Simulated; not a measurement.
Run report: Rh, geometry relaxation (part 2 of 2)

The same run, continued: Rh (slab, 12 atoms in the cell); DFT PBE+D3(BJ), scalar-relativistic, plane waves, PAW, no spin polarisation; cutoff 420 eV, 6×6×1 k-mesh, Gaussian smearing of 0.1 eV. The structure derives from an entry of the Crystallography Open Database. The input holds or restrains some coordinates.

Geometry of the input (Å; fractional positions):
```
4.6459  0.0000  0.0000
-2.3230  4.0235  0.0000
0.0000  0.0000  23.5703
Rh -0.0000  0.3333  0.3606
Rh 0.3333  0.0000  0.3606
Rh 0.6667  0.6667  0.3606
Rh 0.3333  0.3333  0.4535
Rh 0.6667  0.0000  0.4535
Rh 0.0000  0.6667  0.4535
Rh 0.6667  0.3333  0.5465
Rh 0.0000  0.0000  0.5465
Rh 0.3333  0.6667  0.5465
Rh -0.0000  0.3333  0.6394
Rh 0.3333  0.0000  0.6394
Rh 0.6667  0.6667  0.6394
```

Output, continued:
```
--- Per-component energies (eV) ---
  E_band       = -4492.012631
  E_kinetic    = 6874.145449
  E_local      = -342602.409200  (includes V_loc(G=0)·N_el)
  E_nonlocal   = 4263.010486
  E_hartree    = 166782.343507
  E_xc         = -2656.570338
  E_vxc        = -3334.061827  (∫ρ·V_xc dr)
  E_paw        = -43045.636402  (= ΣΔE_a)
  E_vpaw       = -3257.395502  (= ΣTr[D̂ρ^β])
  E_aug_tail   = 0.010154  (compensation charges beyond the density's cutoff)
  E_efield     = 0.000000  (sawtooth field / dipole correction)
  E_vefield    = 0.001449  (∫n·V_field dr)
  E_ewald      = 133555.332261
  E_disp       = -5.824326  (pairwise vdW)
  E_smearing   = -0.091552  (= −TS)
  E_closure    = -0.000000  (closes the sum)
  Σ components = -76835.689960   (vs F -76835.689960, Δ=0.00e0)
--- Forces (eV/Å), atoms counted from 1 ---
  atom   1  Rh     0.00000000     0.00000000     0.13352795
  atom   2  Rh     0.00000000    -0.00000000     0.13352795
  atom   3  Rh     0.00000000     0.00000000     0.13352795
  atom   4  Rh     0.00000000    -0.00000000    -0.13629823
  atom   5  Rh     0.00000000     0.00000000    -0.13629823
  atom   6  Rh     0.00000000    -0.00000000    -0.13629823
  atom   7  Rh    -0.00000000    -0.00000000    -0.00228002
  atom   8  Rh    -0.00000000    -0.00000000    -0.00228002
  atom   9  Rh    -0.00000000    -0.00000000    -0.00228002
  atom  10  Rh    -0.00000000     0.00000000     0.00506560
  atom  11  Rh    -0.00000000     0.00000000     0.00506560
  atom  12  Rh    -0.00000000    -0.00000000     0.00506560
  max |Σ_I F_I| component: 4.59e-5 eV/Å
--- Band table (eV; the first three rows and the last of 7) ---
  k-point 0: bands = ["-73.8119", "-73.7413", "-73.6960", "-73.6960", "-73.6794", "-73.6794", "-73.2047", "-73.1870", "-73.1186", "-73.1186", "-73.1007", "-73.1007", "-41.9551", "-41.8171", "-41.8171", "-41.8149", "-41.8149", "-41.8029", "-41.8029", "-41.6748", "-41.6748", "-41.5715", "-41.5715", "-41.5618", "-41.5595", "-41.5595", "-41.3560", "-41.3560", "-41.2930", "-41.2930", "-41.2304", "-41.2304", "-41.2170", "-41.2170", "-41.2048", "-41.2048", "-41.1933", "-41.1933", "-40.9354", "-40.9011", "-40.8775", "-40.8775", "-40.8531", "-40.8531", "-40.8354", "-40.8354", "-40.8204", "-40.8204", "-2.3744", "-1.2045", "-0.7271", "-0.4431", "0.2041", "0.2041", "0.3285", "0.3285", "0.3420", "0.3420", "0.9082", "0.9082", "0.9332", "0.9332", "1.2402", "1.2402", "1.3949", "1.3949", "2.0350", "2.0473", "2.0473", "2.1349", "2.1349", "2.1432", "2.1432", "2.1528", "2.1528", "2.1582", "2.6729", "2.6729", "2.7831", "2.7831", "2.7907", "2.7907", "2.7915", "2.7915", "2.8064", "2.8064", "2.8087", "2.8087", "3.2363", "3.7791", "3.7791", "4.1015", "4.1015", "4.1197", "4.1197", "4.1220", "4.1220", "4.4504", "4.4504", "4.9919", "4.9919", "5.1829", "5.1829", "5.2945", "5.3598", "5.3598", "5.4258", "5.4258", "5.4291", "5.4291", "5.6667", "5.6667", "6.2435", "10.1374", "10.2798", "11.2286", "12.1495", "12.1495", "12.2604", "12.3475", "12.3475", "12.3486", "12.3486"]
  k-point 1: bands = ["-73.8036", "-73.7356", "-73.7031", "-73.7008", "-73.6808", "-73.6803", "-73.1980", "-73.1802", "-73.1227", "-73.1214", "-73.1048", "-73.1035", "-41.9396", "-41.8937", "-41.8693", "-41.8602", "-41.8399", "-41.7315", "-41.7030", "-41.6492", "-41.6238", "-41.5825", "-41.5704", "-41.5538", "-41.5417", "-41.5296", "-41.3962", "-41.3749", "-41.3433", "-41.3047", "-41.2955", "-41.2811", "-41.2737", "-41.2600", "-41.1252", "-41.1130", "-41.1099", "-41.0981", "-40.9284", "-40.9000", "-40.8842", "-40.8798", "-40.8793", "-40.8696", "-40.8557", "-40.8551", "-40.8479", "-40.8329", "-2.0538", "-0.9022", "-0.4556", "-0.2646", "-0.1492", "-0.0391", "0.1317", "0.1511", "0.2680", "0.4817", "0.6649", "0.8400", "0.8513", "0.9559", "1.1712", "1.2050", "1.2664", "1.3145", "1.6743", "1.8407", "1.9121", "1.9441", "2.0414", "2.1686", "2.2272", "2.2848", "2.3277", "2.4182", "2.4979", "2.5090", "2.6050", "2.6378", "2.7149", "2.8328", "2.8657", "2.9253", "2.9972", "3.0223", "3.0809", "3.4247", "3.5129", "3.6330", "3.6415", "3.9205", "4.0419", "4.1468", "4.1623", "4.2120", "4.2635", "4.5193", "4.5943", "4.6344", "4.6980", "4.8322", "5.0457", "5.3436", "5.3490", "5.3782", "5.4719", "5.6171", "5.6238", "5.7391", "5.8719", "6.4804", "7.6405", "9.6361", "10.3484", "10.4181", "10.4312", "10.5406", "10.9782", "11.5104", "11.5112", "11.5409", "12.1414"]
  k-point 2: bands = ["-73.7813", "-73.7232", "-73.7210", "-73.7083", "-73.6882", "-73.6824", "-73.1801", "-73.1623", "-73.1361", "-73.1261", "-73.1182", "-73.1082", "-41.9534", "-41.9149", "-41.8997", "-41.8614", "-41.8233", "-41.7047", "-41.6673", "-41.6233", "-41.6096", "-41.5530", "-41.5372", "-41.5288", "-41.4951", "-41.4776", "-41.4646", "-41.4612", "-41.4009", "-41.3435", "-41.3423", "-41.3304", "-41.2514", "-41.2375", "-41.0308", "-41.0159", "-41.0125", "-41.0120", "-40.9975", "-40.9974", "-40.9126", "-40.8891", "-40.8871", "-40.8849", "-40.8831", "-40.8706", "-40.8637", "-40.8589", "-1.2185", "-0.7283", "-0.4347", "-0.3997", "-0.1729", "-0.0333", "0.0671", "0.1376", "0.1909", "0.3196", "0.4831", "0.5197", "0.7549", "0.7728", "0.9456", "1.1883", "1.2174", "1.3175", "1.4151", "1.4265", "1.5330", "1.8349", "1.9872", "2.0255", "2.0807", "2.2755", "2.3218", "2.3408", "2.5612", "2.6299", "2.7180", "2.8056", "2.8242", "2.8943", "2.9380", "2.9958", "2.9988", "3.4520", "3.4886", "3.5133", "3.5350", "3.7831", "3.8094", "4.0273", "4.0825", "4.3230", "4.3927", "4.4238", "4.4394", "4.6410", "4.7932", "4.8019", "4.8641", "5.2721", "5.3059", "5.4140", "5.5044", "5.5908", "5.6989", "5.7535", "5.8805", "5.9573", "5.9850", "7.2709", "7.6460", "7.8112", "8.4414", "8.8825", "9.3913", "9.5486", "10.1717", "10.1915", "11.0094", "11.2634", "11.2992"]
  k-point 6: bands = ["-73.7389", "-73.7389", "-73.7389", "-73.6960", "-73.6960", "-73.6960", "-73.1475", "-73.1475", "-73.1475", "-73.1296", "-73.1296", "-73.1296", "-41.8688", "-41.8688", "-41.8688", "-41.8335", "-41.8335", "-41.8335", "-41.6733", "-41.6733", "-41.6733", "-41.5311", "-41.5311", "-41.5311", "-41.4770", "-41.4770", "-41.4770", "-41.3836", "-41.3836", "-41.3836", "-41.2461", "-41.2461", "-41.2461", "-41.2270", "-41.2270", "-41.2270", "-40.9372", "-40.9372", "-40.9372", "-40.9223", "-40.9223", "-40.9223", "-40.8949", "-40.8949", "-40.8949", "-40.8708", "-40.8708", "-40.8708", "-0.5812", "-0.5812", "-0.5812", "-0.4780", "-0.4780", "-0.4780", "-0.1424", "-0.1424", "-0.1424", "0.2374", "0.2374", "0.2374", "0.5565", "0.5565", "0.5565", "0.9973", "0.9973", "0.9973", "1.8719", "1.8719", "1.8719", "2.2275", "2.2275", "2.2275", "2.3840", "2.3840", "2.3840", "2.4494", "2.4494", "2.4494", "3.1680", "3.1680", "3.1680", "3.5300", "3.5300", "3.5300", "3.8280", "3.8280", "3.8280", "4.3611", "4.3611", "4.3611", "4.3705", "4.3705", "4.3705", "4.6944", "4.6944", "4.6944", "4.8646", "4.8646", "4.8646", "5.0828", "5.0828", "5.0828", "5.1943", "5.1943", "5.1943", "5.2542", "5.2542", "5.2542", "5.3525", "5.3525", "5.3525", "5.8018", "5.8018", "5.8018", "7.1876", "7.1876", "7.1876", "9.7164", "9.7164", "9.7164", "11.8484", "11.8484", "11.8484"]
--- Relaxed structure (4 steps of the walk, 4 accepted, 0 SCFs on fresh bases) ---
  F+E_penalty+E_count = -76835.68995962 eV   max|allowed force component| = 5.066e-3 eV/Å
  atoms:
    - { symbol: Rh, position: [2.7755575615628914e-17, 0.33333333333333337, 0.36062314120000005] }
    - { symbol: Rh, position: [0.33333333333333337, -4.0389678347315804e-28, 0.36062314120000005] }
    - { symbol: Rh, position: [0.6666666666666667, 0.6666666666666666, 0.36062314120000005] }
    - { symbol: Rh, position: [0.33333333333333337, 0.3333333333333333, 0.45354104710000004] }
    - { symbol: Rh, position: [0.6666666666666667, -8.077935669463161e-28, 0.45354104710000004] }
    - { symbol: Rh, position: [5.551115123125783e-17, 0.6666666666666667, 0.45354104710000004] }
    - { symbol: Rh, position: [0.6666666666666667, 0.33333333333333337, 0.5447070090357332] }
    - { symbol: Rh, position: [-2.359152762460409e-30, -4.7193372761905214e-30, 0.5447070090357332] }
    - { symbol: Rh, position: [0.3333333333333333, 0.6666666666666666, 0.5447070090357332] }
    - { symbol: Rh, position: [2.7755575615628914e-17, 0.33333333333333337, 0.6368780309640989] }
    - { symbol: Rh, position: [0.33333333333333337, -4.0389678347315804e-28, 0.6368780309640989] }
    - { symbol: Rh, position: [0.6666666666666667, 0.6666666666666666, 0.6368780309640989] }
```

Trajectory as extended XYZ (Å, eV, eV/Å), 4 frames, from step=1 to step=4:
```
12
Lattice="4.6459 0.0000 0.0000 -2.3230 4.0235 0.0000 0.0000 0.0000 23.5703" Properties=species:S:1:pos:R:3:forces:R:3 step=1 energy=-76835.66480
Rh   -0.7743    1.3412    8.5000    0.0000   0.0000   0.1753
Rh    1.5486    0.0000    8.5000    0.0000   0.0000   0.1753
Rh    1.5486    2.6823    8.5000    0.0000   0.0000   0.1753
Rh    0.7743    1.3412   10.6901    0.0000   0.0000   0.1497
Rh    3.0973    0.0000   10.6901    0.0000   0.0000   0.1497
Rh   -1.5486    2.6823   10.6901    0.0000   0.0000   0.1497
Rh    2.3230    1.3412   12.8802    0.0000   0.0000  -0.1496
Rh    0.0000    0.0000   12.8802    0.0000   0.0000  -0.1496
Rh    0.0000    2.6823   12.8802    0.0000   0.0000  -0.1496
Rh   -0.7743    1.3412   15.0703    0.0000   0.0000  -0.1753
Rh    1.5486    0.0000   15.0703    0.0000   0.0000  -0.1753
Rh    1.5486    2.6823   15.0703    0.0000   0.0000  -0.1753
12
Lattice="4.6459 0.0000 0.0000 -2.3230 4.0235 0.0000 0.0000 0.0000 23.5703" Properties=species:S:1:pos:R:3:forces:R:3 step=2 energy=-76835.68047
Rh   -0.7743    1.3412    8.5000    0.0000   0.0000   0.1098
Rh    1.5486    0.0000    8.5000    0.0000   0.0000   0.1098
Rh    1.5486    2.6823    8.5000    0.0000   0.0000   0.1098
Rh    0.7743    1.3412   10.6901    0.0000   0.0000  -0.3018
Rh    3.0973    0.0000   10.6901    0.0000   0.0000  -0.3018
Rh   -1.5486    2.6823   10.6901    0.0000   0.0000  -0.3018
Rh    2.3230    1.3412   12.8188    0.0000   0.0000   0.0338
Rh    0.0000    0.0000   12.8188    0.0000   0.0000   0.0338
Rh    0.0000    2.6823   12.8188    0.0000   0.0000   0.0338
Rh   -0.7743    1.3412   14.9761    0.0000   0.0000   0.1581
Rh    1.5486    0.0000   14.9761    0.0000   0.0000   0.1581
Rh    1.5486    2.6823   14.9761    0.0000   0.0000   0.1581
12
Lattice="4.6459 0.0000 0.0000 -2.3230 4.0235 0.0000 0.0000 0.0000 23.5703" Properties=species:S:1:pos:R:3:forces:R:3 step=3 energy=-76835.68996
Rh   -0.7743    1.3412    8.5000    0.0000   0.0000   0.1335
Rh    1.5486    0.0000    8.5000    0.0000   0.0000   0.1335
Rh    1.5486    2.6823    8.5000    0.0000   0.0000   0.1335
Rh    0.7743    1.3412   10.6901    0.0000   0.0000  -0.1363
Rh    3.0973    0.0000   10.6901    0.0000   0.0000  -0.1363
Rh   -1.5486    2.6823   10.6901    0.0000   0.0000  -0.1363
Rh    2.3230    1.3412   12.8389    0.0000   0.0000  -0.0023
Rh    0.0000    0.0000   12.8389    0.0000   0.0000  -0.0023
Rh    0.0000    2.6823   12.8389    0.0000   0.0000  -0.0023
Rh   -0.7743    1.3412   15.0114    0.0000   0.0000   0.0051
Rh    1.5486    0.0000   15.0114    0.0000   0.0000   0.0051
Rh    1.5486    2.6823   15.0114    0.0000   0.0000   0.0051
12
Lattice="4.6459 0.0000 0.0000 -2.3230 4.0235 0.0000 0.0000 0.0000 23.5703" Properties=species:S:1:pos:R:3:forces:R:3 step=4 energy=-76835.68996
Rh   -0.7743    1.3412    8.5000    0.0000   0.0000   0.1335
Rh    1.5486    0.0000    8.5000    0.0000   0.0000   0.1335
Rh    1.5486    2.6823    8.5000    0.0000   0.0000   0.1335
Rh    0.7743    1.3412   10.6901    0.0000   0.0000  -0.1363
Rh    3.0973    0.0000   10.6901    0.0000   0.0000  -0.1363
Rh   -1.5486    2.6823   10.6901    0.0000   0.0000  -0.1363
Rh    2.3230    1.3412   12.8389    0.0000   0.0000  -0.0023
Rh    0.0000    0.0000   12.8389    0.0000   0.0000  -0.0023
Rh    0.0000    2.6823   12.8389    0.0000   0.0000  -0.0023
Rh   -0.7743    1.3412   15.0114    0.0000   0.0000   0.0051
Rh    1.5486    0.0000   15.0114    0.0000   0.0000   0.0051
Rh    1.5486    2.6823   15.0114    0.0000   0.0000   0.0051
```

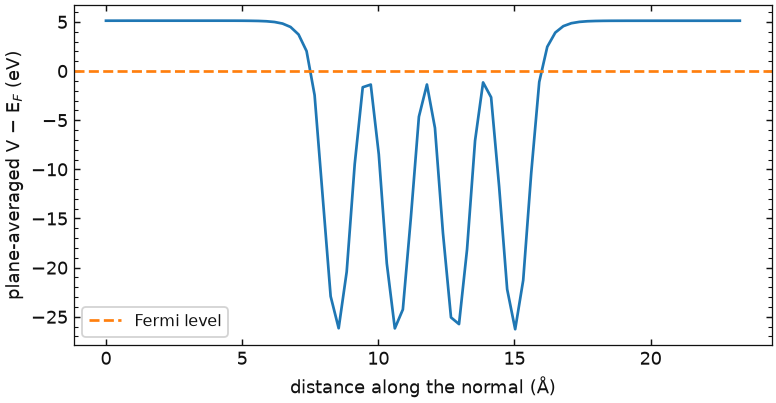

Fig. 1: Plane average of the electrostatic potential energy of an electron across the cell, from the Fermi level. The vacuum level lies 5.12 eV above the Fermi level.

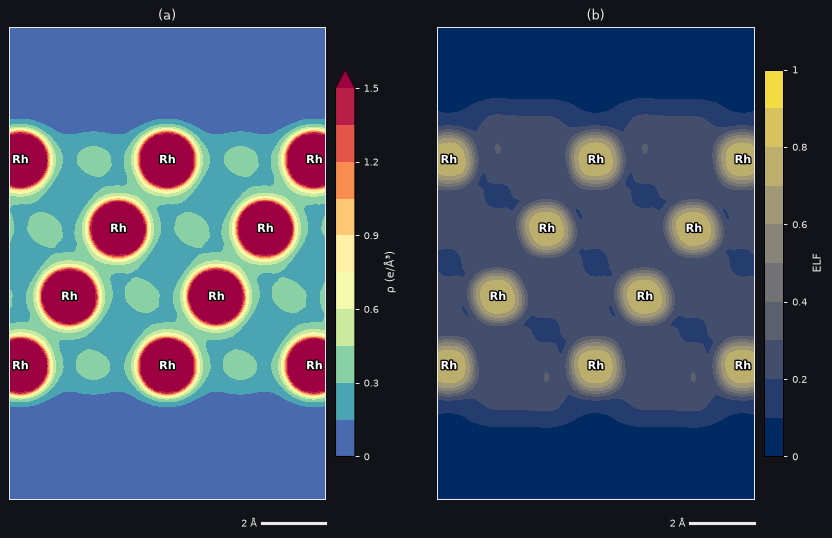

Fig. 2: (a) valence electron density; (b) ELF on the (100) plane of the calculation cell, a cut from vacuum to vacuum. The section cuts through Rh sites. Rh–Rh (2.65 Å): the density is about 0.4 e/Å³ at the midpoint; the ELF is about 0.30 at the midpoint; no localised pair between them. The density dies away to nearly zero in the vacuum. The strong features right at Rh lie inside the PAW spheres (semicore, d or f shells) and say nothing about bonding. The plotted fields are those of the smooth pseudo-waves, so they aren't physical inside the PAW spheres.

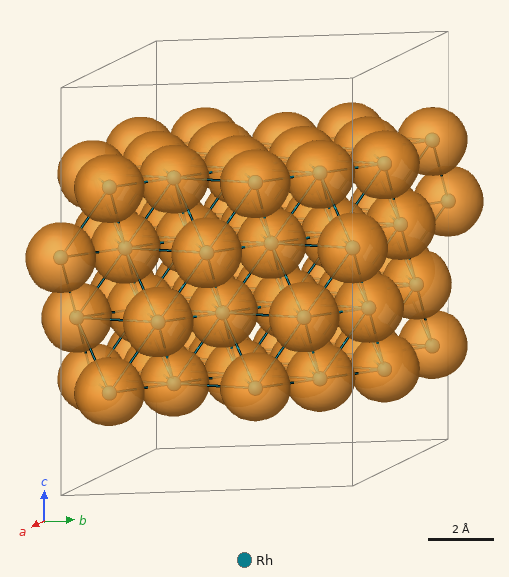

Fig. 3: Isosurface of the valence electron density at 0.5 e/Å³ (orange), seen slightly off an axis. Sticks mark near contacts. At this value the density breaks into separate islands; it holds about 85 % of the electrons treated as valence (semicore included). It is pinched off along the Rh–Rh (2.65 Å) contacts. On the grid the lowest density along these lines, outside the cores, is 0.4 e/Å³ (Rh–Rh, 2.65 Å).

Time and hardware: a run of the PBE+D3(BJ) relaxation behind this (12 atoms in its input) took 33 s (wall time) on 4 threads of Intel Xeon Platinum 8488C (Sapphire Rapids), with a peak memory of 1.4 GiB. Launch command: `dft run input.yaml --threads 4 --pin off --max-ram 10240MiB --backend cpu --events-out ev --progress --plain --runs-dir out`. The host was shared, so the time is rough. The program was a development build.
